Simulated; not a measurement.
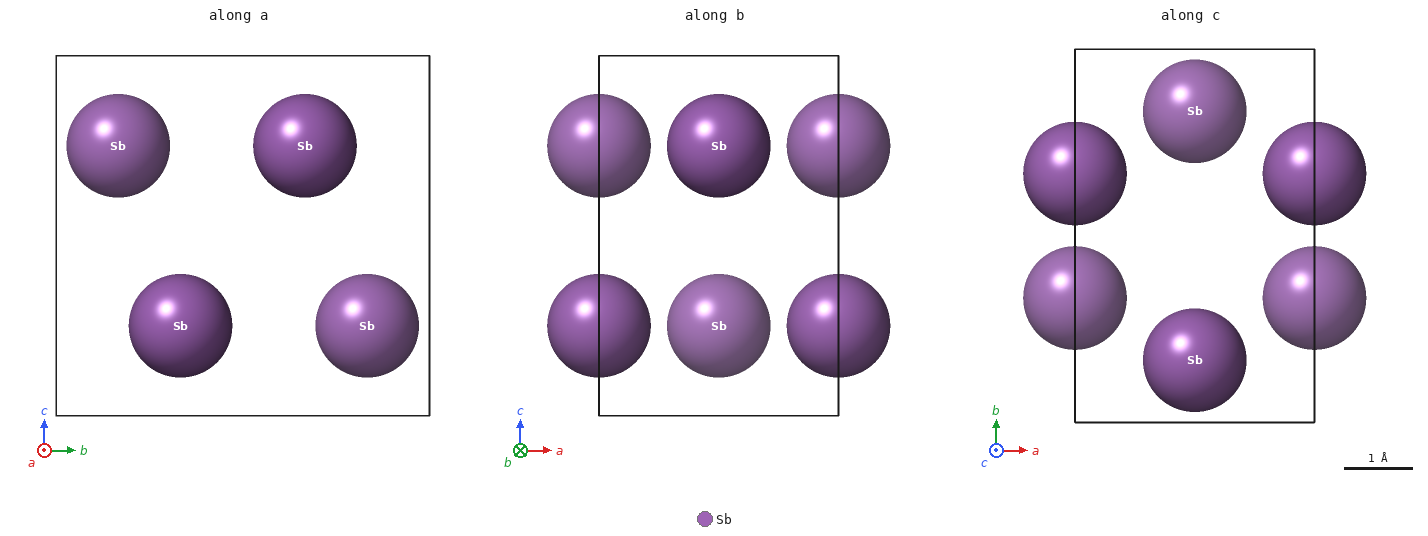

We look at a spheres-only model of the crystal along the a axis, along the b axis and along the c axis. The parallelepiped is the conventional unit cell.

The cell is given by a = 3.546 Å, b = 5.529 Å, c = 5.330 Å, α = 90.00°, β = 90.00°, γ = 90.00°.

How many atoms make up the cell?

4 (antimony), counting shared atoms by their share.

What lattice type does the structure have?

Base-centred orthorhombic.

Give the space group.

Cmcm (No. 63), with Sb on 4c.

It derives from a structure as deposited in the Crystallography Open Database. The cell was then strained or its atoms displaced on purpose. A calculation with the program used it as input.

Timing: the PBEsol single point behind this (2 atoms in its input) took 25 s of wall time on one thread of Arm Neoverse V2, with a peak memory of 0.63 GiB. The host was shared, and the program was a development build.
